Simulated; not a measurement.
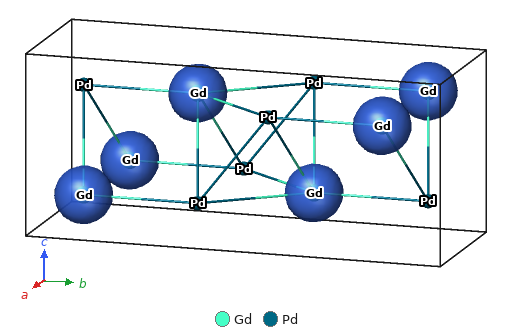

*GdPd. Isosurfaces of the magnetisation density (up minus down) at +1 (blue) and −1 e/Å³ (red), seen slightly off an axis. Sticks mark near contacts.*

Space group Cmcm; computed pressure about 3 GPa in this cell; spin-polarised.

Theory: DFT, PBE, PAW with the program's default frozen-core files, scalar-relativistic.

```
Gd Pd
1.0
     3.73600    0.00000    0.00000
     0.00000   10.55000    0.00000
     0.00000    0.00000    4.54800
Gd Pd
4 4
Direct
  0.00000 0.14000 0.25000
  0.50000 0.64000 0.25000
  0.00000 0.86000 0.75000
  0.50000 0.36000 0.75000
  0.00000 0.41500 0.25000
  0.50000 0.91500 0.25000
  0.00000 0.58500 0.75000
  0.50000 0.08500 0.75000
```

> Where is the spin, and how is it ordered?

The spin density sits on Gd: +7.0 μB (×4) in one cell of 8 atoms: parallel moments (a ferromagnetic arrangement) in this solution. The cell of the calculation (4 atoms) carries 14.4 μB of net spin moment. Only one sign reaches the isovalue.

Timing: the run behind this (4 atoms in its input) needed 37 s (wall time) on 2 threads of Arm Neoverse V2, with a peak memory of 0.81 GiB. The host was shared with other jobs. The program was a development build.
